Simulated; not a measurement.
System: CsH, space group Fm-3m (No. 225).

Structure:
```yaml
crystal:
  lattice:
    - [0.00000, 3.18800, 3.18800]
    - [3.18800, 0.00000, 3.18800]
    - [3.18800, 3.18800, 0.00000]
  atoms:
    - { symbol: Cs, position: [0.00000, 0.00000, 0.00000] }
    - { symbol: H, position: [0.50000, 0.50000, 0.50000] }
```

Calculation: all atoms of one element of a crystal moved along a line, all else fixed, by plane-wave density functional theory with PAW datasets, free energies less that of the undisturbed cell; scalar-relativistic. Level: LDA, no spin polarisation.

wave cutoff 420 eV; k mesh 8×8×8; occupations Gaussian; smearing width 0.05 eV; k shift (0, 0, 0) (mesh steps); start as given; moved element Cs; direction (0, 0, 1) (Cartesian unit vector).

The points at displacement −0.375, −0.125, 0.25 and 0.5 follow from computed ones by symmetry.

What does the calculation give for the energy change and force along the direction (sum over moved atoms) against displacement? The displacement takes the values −0.5000, −0.3750, −0.2500, −0.1250, 0.0000, 0.0625, 0.1250, 0.1875, 0.2500, 0.3125, 0.3750, 0.4375, 0.5000 Å.

The energy rises on both sides of the starting structure, which is therefore a minimum along this path. The energy change is 0.0778 eV/cell at displacement −0.5000 Å and 0.0778 eV/cell at 0.5000 Å; the lowest computed point is at displacement 0.0000 Å (0.0000 eV/cell). The force along the direction (sum over moved atoms) falls from 0.3989 eV/Å at displacement −0.5000 Å to −0.3989 eV/Å at 0.5000 Å, and changes sign near 0.00 Å. The harmonic force constant k (E = k x²/2 near the start) is 0.451 eV/Å².

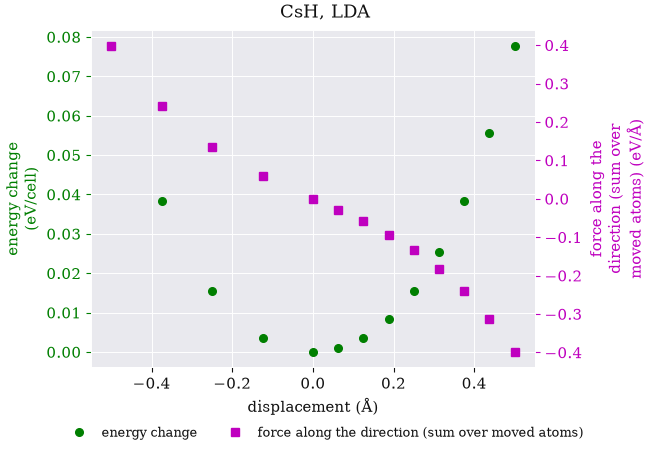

Note: reference crystal is not relaxed.

Cost: 9 of the runs behind this (LDA single point; inputs of 2 atoms) needed 1.5 to 4.6 s of wall time each (median 2 s), on one thread of Arm Neoverse V1 or virtual AMD Turin (Zen 5). Launch command: `dft run input.yaml --threads 1 --pin off --max-ram 2560MiB --backend cpu --events-out ev --progress --plain --runs-dir out`. The hosts were shared, so the times are rough. The program was a development build.
